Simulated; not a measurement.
**Geometry relaxation, with input and output: ScF3**

System: ScF3 (4 atoms in the cell).
Method: DFT r2SCAN, scalar-relativistic, plane waves, PAW, no spin polarisation.

The structure derives from an entry of the Crystallography Open Database. It belongs to a series of runs on one base structure; here: volume × 0.88, shape and atoms relaxed. Figures and captions count atoms from 1; the log counts them from 0 in places.

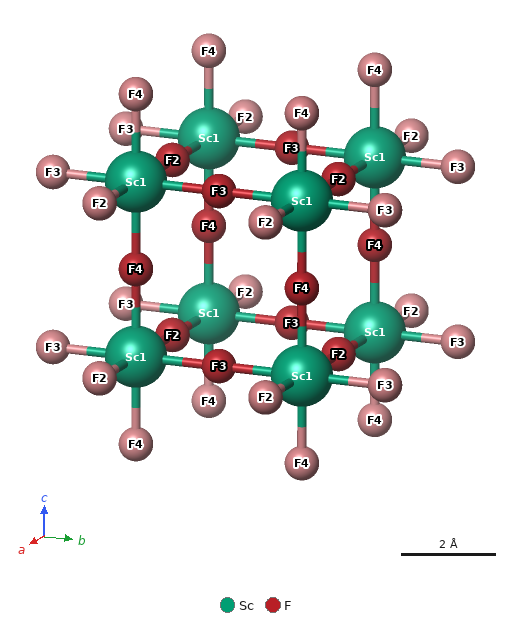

Figure 1. The input geometry (ball-and-stick view of the cell of the calculation, seen slightly off an axis; neighbours outside the cell are drawn fainter; atoms are numbered from 1 in the order of the input). An atom can appear more than once, as a periodic image. Near neighbours in the periodic cell (some may lie outside the picture): Sc has 6 F at 1.93 Å; F has 2 Sc at 1.93 Å.

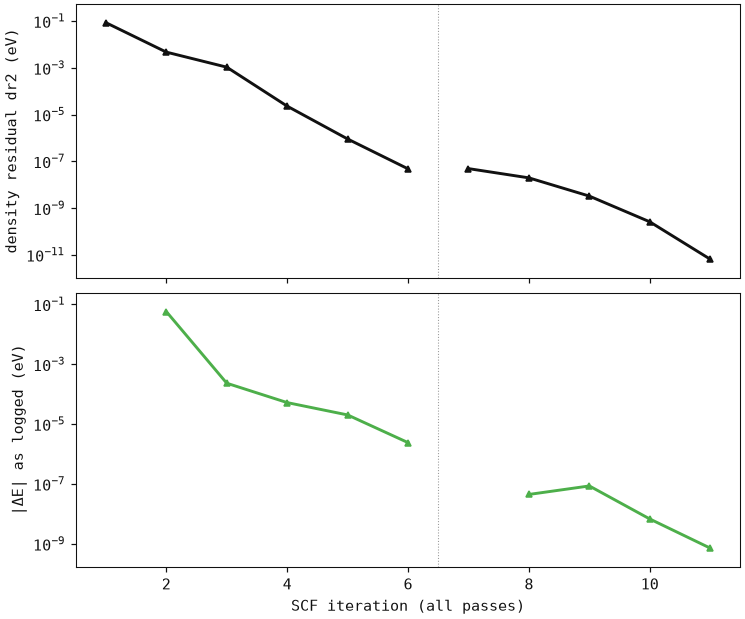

Figure 2. Convergence of the self-consistent field: density residual dr2 and size of the energy change against the SCF iteration. The dotted lines part the SCF passes of the relaxation: geometry steps, rejected trials and re-solves on a re-selected basis. The passes take 6 and 5 iterations.

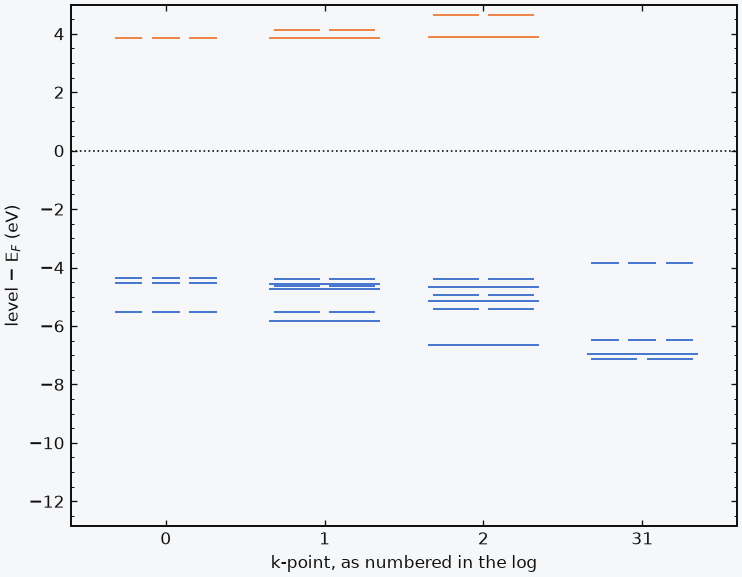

Figure 3. Kohn–Sham levels near the Fermi level (dotted) at the few k-points that the log prints; levels within 0.02 eV of each other stand side by side. Among these points the highest filled and lowest empty levels are 7.68 eV apart, which is the gap on the mesh.

These pictures come from the run below.

Input:
```yaml
crystal:
  lattice:
    - [2.7313777604, 1.5769616852, 2.2298952434]
    - [-2.7313777604, 1.5769616852, 2.2298952434]
    - [0.0, -3.1539233704, 2.2298952434]
  atoms:
    - { symbol: Sc, position: [0.0, 0.0, 0.0] }
    - { symbol: F, position: [0.5, 0.0002917137, 0.9997082863] }
    - { symbol: F, position: [0.9997082863, 0.5, 0.0002917137] }
    - { symbol: F, position: [0.0002917137, 0.9997082863, 0.5] }
basis:
  ecutwfc: 500
kpoints:
  mp_grid: { grid: [6, 6, 6] }
hamiltonian:
  xc: r2scan
scf:
  occupations: { method: gaussian, width: 0.02 }
output:
  forces: true
  stress: true
  eigenvalues: true
relax:
  adjacent_minimum: "off"
  f_tol: 0.01
  max_steps: 30
  cell: { stress_tol: 0.1, fix: [volume] }
```

Run as:
```bash
dft run input.yaml --threads 1 --pin off --max-ram 2560MiB --backend cpu --events-out ev --progress --plain --runs-dir out
```

Output:
```
Engine: dft, aarch64-unknown-linux-gnu
Pseudopotentials: kind: paw
Pseudopotential: Sc, paw, valence charge 11, recommended cutoff 500 eV (meta_gga), Sc.paw
Pseudopotential: F, paw, valence charge 7, recommended cutoff 500 eV (meta_gga), F.paw
Functional definition: r2SCAN
  parameter k0 = 0.174
  parameter k1 = 0.065
  parameter a1 = 4.9479
  exchange = r2scan_x(k0 = k0, k1 = k1, a1 = a1)
  correlation = r2scan_c
Crystal: 4 atoms, lattice volume = 57.629 Å³
Basis set: ecut = 500 eV, 1419 PW (Γ), exchange–correlation on 120×120×120 points (64 copies of the dense FFT grid, shifted against one another)
Bands: 20, of which v1, the nominal top of the filled ones, is band 16 counted from 1 (15 counted from 0)
Symmetry: 6 space group operations
Space group: R32 (ITA 155), of the structure as read, at distance tolerance 3.9e-5 Å
k-points: 32 of 216 (time reversal used)
Non-local potential: Sc, projectors of the file, l = 0: 3, l = 1: 2, l = 2: 3, l = 3: 1
Non-local potential: F, projectors of the file, l = 0: 2, l = 1: 2, l = 2: 1
PAW form: soft (Blöchl's): semilocal exchange-correlation on the pseudo side does not see the compensation charge
PAW frozen core: Sc, regenerated for the run's functional (the file was generated under x = pbe(κ = 0.804, μ = 0.2195149727645171), c = pbe(β = 0.06672455060314922))
PAW frozen core: F, regenerated for the run's functional (the file was generated under x = pbe(κ = 0.804, μ = 0.2195149727645171), c = pbe(β = 0.06672455060314922))
PAW one-centre angular grid: Sc, 590 points (default); XC on 160 Gauss nodes
PAW one-centre angular grid: F, 302 points (default); XC on 160 Gauss nodes
Initial density: superposition of atomic densities (neutral atoms: chi_scale 0, normalization atom), corrected by the library's trained network
Initial wavefunctions: pseudopotential atomic-orbital guess
Functional: x = r2scan, c = r2scan; τ floored in thin density (d = 2e-4 eV/Å³)
SCF iter   1: F=—  HF=-4577.782630 eV  |F-HF|=—  |Δ(HF+E_count)|=         —  Δρ=1.27e-2  dr2=8.58e-2  dr2_τ=1.49e-1  ethr=1.77e-3  ⟨swp⟩=6.2  Hψ=2810  notcnv=0
preconditioner: auto → Resta (q_TF=auto, 2.473 Å⁻¹)  ε∞=2.9  [insulator: Δε(μ)=8.138 eV  Ē_g=19.567 eV  σ=0.020 eV  W_gap=1.00  n_scr=18 (ndim 8)  ℏωp=26.8 eV  f_vac=0.268  D(μ)=0.00/eV (n_scr^D=0)  ε∞_Penn≈2.9]
SCF iter   2: F=—  HF=-4577.840180 eV  |F-HF|=—  |Δ(HF+E_count)|=   5.75e-2  Δρ=4.97e-3  dr2=4.71e-3  dr2_τ=2.05e-3  ethr=2.68e-4  ⟨swp⟩=2.2  Hψ=1404  notcnv=0
SCF iter   3: F=—  HF=-4577.839948 eV  |F-HF|=—  |Δ(HF+E_count)|=   2.32e-4  Δρ=2.01e-3  dr2=1.07e-3  dr2_τ=2.01e-4  ethr=1.47e-5  ⟨swp⟩=2.9  Hψ=1274  notcnv=0
SCF iter   4: F=—  HF=-4577.839896 eV  |F-HF|=—  |Δ(HF+E_count)|=   5.22e-5  Δρ=3.11e-4  dr2=2.30e-5  dr2_τ=7.39e-6  ethr=3.34e-6  ⟨swp⟩=2.1  Hψ=1064  notcnv=0
SCF iter   5: F=—  HF=-4577.839916 eV  |F-HF|=—  |Δ(HF+E_count)|=   2.02e-5  Δρ=4.02e-5  dr2=9.07e-7  dr2_τ=1.34e-7  ethr=7.18e-8  ⟨swp⟩=2.3  Hψ=1105  notcnv=0
SCF iter   6: F=-4577.839919 eV  HF=-4577.839918 eV  |F-HF|=1.81e-7  |Δ(HF+E_count)|=   2.40e-6  Δρ=9.47e-6  dr2=4.79e-8  dr2_τ=6.67e-9  ethr=3.13e-10  ⟨swp⟩=5.3  Hψ=2783  notcnv=0
SCF 1 converged in 6 iterations: F = -4577.839919 eV  dr2 = 4.79e-8
  greatest PAW one-centre occupation: 1.000 electrons in one spin orbital (limit 2), on the Sc atom at site 0 (counted from 0), in its partial waves of l = 1
relax step   1: F+E_penalty+E_count = -4577.83991852 eV  Δ(F+E_penalty+E_count) = +0.000e0 eV  max|allowed force component| = 1.112e-4 eV/Å  Δτ_max = 0.0000 Å  P = +16.587 GPa  Ω = 57.629 Å³  fix = [volume]  reactions: volume +16.587 GPa  (6 SCF iters, dr2 threshold 1.00e-7 eV, accepted)
Initial density: handed on by an earlier stage of this run
Initial wavefunctions: pseudopotential atomic-orbital guess (no wavefunctions were taken with the density)
iter 1 solved again at ethr=1.57e-7 eV; its pass at ethr=3.10e-3 eV (dr2=5.03e-5 eV) is discarded
SCF iter   1: F=—  HF=-4577.839918 eV  |F-HF|=—  |Δ(HF+E_count)|=         —  Δρ=9.60e-6  dr2=4.90e-8  dr2_τ=6.59e-9  ethr=1.57e-7  ⟨swp⟩=2.9  Hψ=4270  notcnv=0
preconditioner: auto → Resta (q_TF=auto, 2.473 Å⁻¹)  ε∞=2.9  [insulator: Δε(μ)=7.680 eV  Ē_g=19.239 eV  σ=0.020 eV  W_gap=1.00  n_scr=18 (ndim 8)  ℏωp=26.8 eV  f_vac=0.275  D(μ)=0.00/eV (n_scr^D=0)  ε∞_Penn≈2.9]
SCF iter   2: F=—  HF=-4577.839918 eV  |F-HF|=—  |Δ(HF+E_count)|=   4.45e-8  Δρ=5.78e-6  dr2=1.97e-8  dr2_τ=2.38e-9  ethr=1.53e-10  ⟨swp⟩=2.1  Hψ=1048  notcnv=0
SCF iter   3: F=—  HF=-4577.839919 eV  |F-HF|=—  |Δ(HF+E_count)|=   8.56e-8  Δρ=2.52e-6  dr2=3.27e-9  dr2_τ=3.02e-10  ethr=6.17e-11  ⟨swp⟩=2.6  Hψ=1140  notcnv=0
SCF iter   4: F=—  HF=-4577.839919 eV  |F-HF|=—  |Δ(HF+E_count)|=   6.74e-9  Δρ=5.68e-7  dr2=2.60e-10  dr2_τ=1.98e-11  ethr=1.02e-11  ⟨swp⟩=2.2  Hψ=974  notcnv=0
SCF iter   5: F=-4577.839919 eV  HF=-4577.839919 eV  |F-HF|=6.37e-12  |Δ(HF+E_count)|=  7.15e-10  Δρ=1.57e-7  dr2=6.54e-12  dr2_τ=1.22e-12  ethr=1.00e-12  ⟨swp⟩=4.0  Hψ=2062  notcnv=0
SCF 2 converged in 5 iterations: F = -4577.839919 eV  dr2 = 6.54e-12
relax step   2: F+E_penalty+E_count = -4577.83991854 eV  Δ(F+E_penalty+E_count) = -1.567e-8 eV  max|allowed force component| = 1.112e-4 eV/Å  Δτ_max = 0.0000 Å  P = +16.587 GPa  Ω = 57.629 Å³  fix = [volume]  reactions: volume +16.587 GPa  stress off target by 1.68e-3 GPa on what of the cell is left free  SCF on the basis re-selected at this cell (its energy is not comparable with the rows above)  (5 SCF iters)
basis re-selected at this cell: Δ(F+E_penalty+E_count) = -1.567e-8 eV, ΔP = -0.000 GPa vs the last step (what re-selecting the basis moved, of the pressure what is left beyond the Pulay correction that the steps carried, after the strain that the cell walked since its last selection, with what the two solves' SCF thresholds leave and, on support functions, any second-order correction that the steps lacked; it is no measure of the basis error at this ecutwfc). This SCF's stress stands 1.68e-3 GPa from its target on what of the cell is left free (relax.cell.stress_tol is 1.00e-1 GPa) and its largest allowed force component is 1.11e-4 eV/Å (relax.f_tol is 1.00e-2 eV/Å): within both
SCF converged after 5 iterations
Free energy (F): -4577.839919 eV
Harris-Foulkes:  -4577.839919 eV  (|F-HF|=6.37e-12)
Internal energy: -4577.839919 eV  (E = F + TS)
E sigma→0 (E₀):  -4577.839919 eV
Fermi energy:    3.964266 eV
--- Per-component energies (eV) ---
  E_band       = -389.441186
  E_kinetic    = 894.933133
  E_local      = -3277.401892  (includes V_loc(G=0)·N_el)
  E_nonlocal   = 295.422383
  E_hartree    = 1243.081673
  E_xc         = -341.444726
  E_vxc        = -495.400719  (∫ρ·V_xc dr)
  E_paw        = -1572.892963  (= ΣΔE_a)
  E_vpaw       = -328.438074  (= ΣTr[D̂ρ^β])
  E_aug_tail   = 0.003276  (compensation charges beyond the density's cutoff)
  E_vtau       = 35.277425  (kinetic-family band-sum trace: ∫τ·v_τ [+ j·A + Jᵃ·Aᵃ] dr)
  E_ewald      = -1819.208137
  E_core_change = -0.332666  (= ΣΔE_core)
  E_smearing   = -0.000000  (= −TS)
  E_closure    = -0.000000  (closes the sum)
  Σ components = -4577.839919   (vs F -4577.839919, Δ=0.00e0)
--- Forces (eV/Å), atoms counted from 1 ---
  atom   1  Sc     0.00000000     0.00000000    -0.00000000
  atom   2  F      0.00005560    -0.00009631    -0.00000000
  atom   3  F      0.00005560     0.00009631     0.00000000
  atom   4  F     -0.00011121     0.00000000     0.00000000
  max |Σ_I F_I| component: 5.29e-19 eV/Å
--- Stress (GPa, compression-positive) ---
       16.585945      -0.000000      -0.000000
       -0.000000      16.585945      -0.000000
       -0.000000      -0.000000      16.588472
  P = ⅓ Tr σ = 16.5868 GPa (165.868 kbar)
--- Band table (eV; the first three rows and the last of 32) ---
  k-point 0: bands = ["-46.6265", "-24.4225", "-24.4225", "-24.4225", "-21.2753", "-21.0287", "-21.0287", "-1.5721", "-1.5721", "-1.5719", "-0.5746", "-0.5742", "-0.5742", "-0.3882", "-0.3882", "-0.3879", "7.8043", "7.8043", "7.8043", "9.0151"]
  k-point 1: bands = ["-46.6241", "-24.7099", "-24.4205", "-24.4205", "-21.2088", "-21.0270", "-20.6526", "-1.8555", "-1.5428", "-1.5426", "-0.7808", "-0.6822", "-0.6821", "-0.6120", "-0.4212", "-0.4208", "7.8174", "8.0762", "8.0762", "9.4099"]
  k-point 2: bands = ["-46.6194", "-25.1548", "-24.4165", "-24.4165", "-21.1887", "-21.0235", "-19.8984", "-2.6751", "-1.4467", "-1.4466", "-1.1944", "-0.9705", "-0.9705", "-0.6865", "-0.4362", "-0.4358", "7.8438", "8.6217", "8.6217", "10.0382"]
  k-point 31: bands = ["-46.5981", "-25.3187", "-25.3187", "-25.3185", "-19.5326", "-19.5325", "-19.5325", "-3.1632", "-3.1632", "-2.9835", "-2.5146", "-2.5146", "-2.5143", "0.1242", "0.1242", "0.1242", "9.7830", "9.7831", "9.7831", "12.6618"]
--- Relaxed structure (1 steps of the walk, 1 accepted, 1 SCFs on fresh bases) ---
  F+E_penalty+E_count = -4577.83991854 eV   max|allowed force component| = 1.112e-4 eV/Å   (the final SCF, on the basis selected at the relaxed cell)
  cell:  # Å, volume = 57.6287 Å³
    - [2.7313777603779186, 1.5769616852127484, 2.2298952434]
    - [-2.7313777603779186, 1.5769616852127484, 2.2298952434]
    - [0.0, -3.153923370425497, 2.2298952434]
  atoms:
    - { symbol: Sc, position: [0.0, 0.0, 0.0] }
    - { symbol: F, position: [0.5, 0.00029171370000002916, 0.9997082862999999] }
    - { symbol: F, position: [0.9997082862999999, 0.4999999999999999, 0.0002917137000000847] }
    - { symbol: F, position: [0.00029171370000002916, 0.9997082863, 0.5] }
```

Trajectory as extended XYZ (Å, eV, eV/Å), 2 frames, from step=1 to step=2:
```
4
Lattice="2.7314 1.5770 2.2299 -2.7314 1.5770 2.2299 0.0000 -3.1539 2.2299" Properties=species:S:1:pos:R:3:forces:R:3 step=1 energy=-4577.83992 pressure_GPa=16.59
Sc    0.0000    0.0000    0.0000    0.0000   0.0000   0.0000
F     1.3649   -2.3641    3.3448    0.0001  -0.0001   0.0000
F     1.3649    2.3641    3.3448    0.0001   0.0001   0.0000
F    -2.7298    0.0000    3.3448   -0.0001   0.0000   0.0000
4
Lattice="2.7314 1.5770 2.2299 -2.7314 1.5770 2.2299 0.0000 -3.1539 2.2299" Properties=species:S:1:pos:R:3:forces:R:3 step=2 energy=-4577.83992 pressure_GPa=16.59
Sc    0.0000    0.0000    0.0000    0.0000   0.0000   0.0000
F     1.3649   -2.3641    3.3448    0.0001  -0.0001   0.0000
F     1.3649    2.3641    3.3448    0.0001   0.0001   0.0000
F    -2.7298    0.0000    3.3448   -0.0001   0.0000   0.0000
```

Key numbers:

```csv
quantity,value
outcome,converged
space group (tolerance 0.01 Å),Pm-3m (221)
electrons treated,32
free energy,−4577.8399 eV
Fermi energy,3.964 eV
gap on the k-point mesh,7.68 eV
pressure,16.59 GPa
final volume,57.63 Å³
largest force (length of the vector) at the end,under 0.001 eV/Å
final cell,"a = 3.863 Å, b = 3.863 Å, c = 3.863 Å, α = 90.00°, β = 90.00°, γ = 90.00°"
hardware,"1 thread of Arm Neoverse V1, 24 GiB of memory available, shared host"
wall time,21 s
peak memory,0.46 GiB
```

The cell is under a pressure of 16.6 GPa at this level, so it is not at its volume of zero pressure.
